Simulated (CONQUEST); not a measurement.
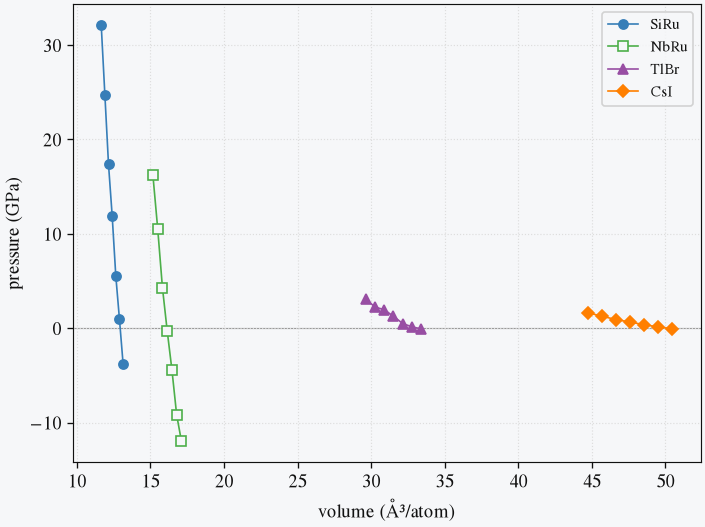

The picture above shows the pressure against volume, with one curve for each compound, for CsI, NbRu, SiRu and TlBr (all in space group Pm-3m (No. 221)).

Computed with CONQUEST 1.3: DFT in numerical atomic orbitals with pseudopotentials, no spin polarisation; energies at scaled volumes of the given cell, shape and fractions fixed, counted from the fit's minimum, third-order Birch-Murnaghan fit. Level: PBE.

```tsv
setting	value
occupations	Fermi–Dirac
smearing width	0.05 eV
potentials	PseudoDojo NC PBE
```

Settings that differ: SiRu: k mesh 9×9×9; NbRu: k mesh 7×7×7; TlBr: k mesh 7×7×7; CsI: k mesh 6×6×6.

**Order the curves by fitted equilibrium volume, smallest first.**

SiRu 12.938, NbRu 16.116, TlBr 33.029, CsI 50.146 Å³/atom.

**Order the curves by fitted bulk modulus, smallest first.**

CsI 10.5, TlBr 23.4, NbRu 239.0, SiRu 243.3 GPa.

Limits of the calculation: spin-orbit coupling left out, heavy elements (TlBr).

The computed values:

SiRu:
```tsv
volume (Å³/atom)	pressure (GPa)
11.66	32.13
11.90	24.74
12.15	17.35
12.40	11.93
12.65	5.52
12.89	0.95
13.14	-3.79
```

NbRu:
```tsv
volume (Å³/atom)	pressure (GPa)
15.17	16.18
15.49	10.56
15.82	4.30
16.14	-0.26
16.46	-4.42
16.79	-9.20
17.11	-11.97
```

TlBr:
```tsv
volume (Å³/atom)	pressure (GPa)
29.63	3.11
30.26	2.24
30.89	1.96
31.52	1.26
32.15	0.49
32.78	0.14
33.41	-0.08
```

CsI:
```tsv
volume (Å³/atom)	pressure (GPa)
44.76	1.63
45.71	1.26
46.67	0.91
47.62	0.64
48.57	0.37
49.52	0.12
50.48	-0.06
```

Cost: 4 timed runs behind this (PBE equation of state) took 2.7 to 9.6 min of wall time each, on one thread of Intel Xeon 6975P-C (Granite Rapids) or Intel Xeon Platinum 8488C (Sapphire Rapids). The hosts were shared with other jobs, which can slow a run.
